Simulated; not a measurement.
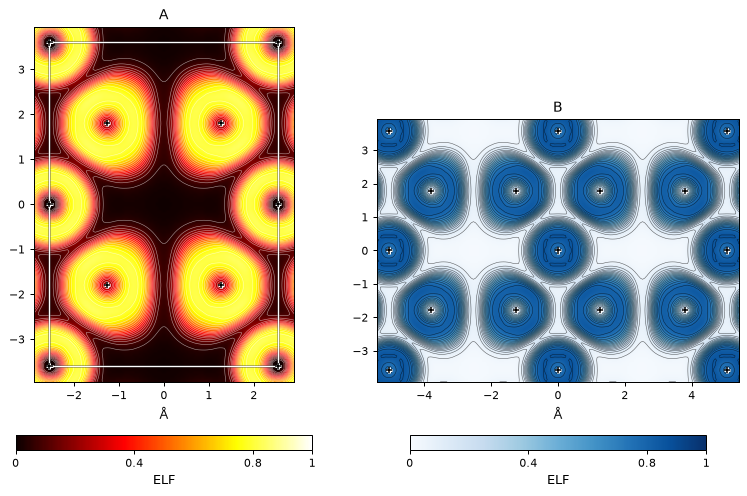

The electron localisation function of 2 systems, each on a plane through atoms (crosses mark nuclei in the plane).

Method: DFT r2SCAN, scalar-relativistic, plane waves, PAW.

System 1: ZrO₂, the (101) plane of the conventional cell. Space group Fm-3m; a cell that goes back to a database of computed crystals (as listed there, or changed since), not necessarily the ambient phase.

System 2: HfO₂, the (110) plane of the conventional cell. Space group Fm-3m.

**Which map belongs to which system?**

Panel A is system 1, ZrO₂: the plane holds Zr and O. Zr–O (2.20 Å): the ELF peaks at about 0.85 in the valence shell of O, 0.6 Å from its nucleus, and drops to about 0.20 between the two atoms; no shared electron pair shows on this line. Panel B is system 2, HfO₂: the plane holds Hf and O. Hf–O (2.19 Å): the ELF peaks at about 0.85 in the valence shell of O, 0.6 Å from its nucleus, and drops to about 0.15 between the two atoms (no localised pair shows between them).

Of two timed runs behind this (r2SCAN cell relaxation; inputs of 3 atoms), the shorter took 9.8 s of wall time and the longer 10 s, on one thread of Arm Neoverse V1 or Intel Xeon Platinum 8488C (Sapphire Rapids). The hosts were shared, so the times are rough. The program was a development build.
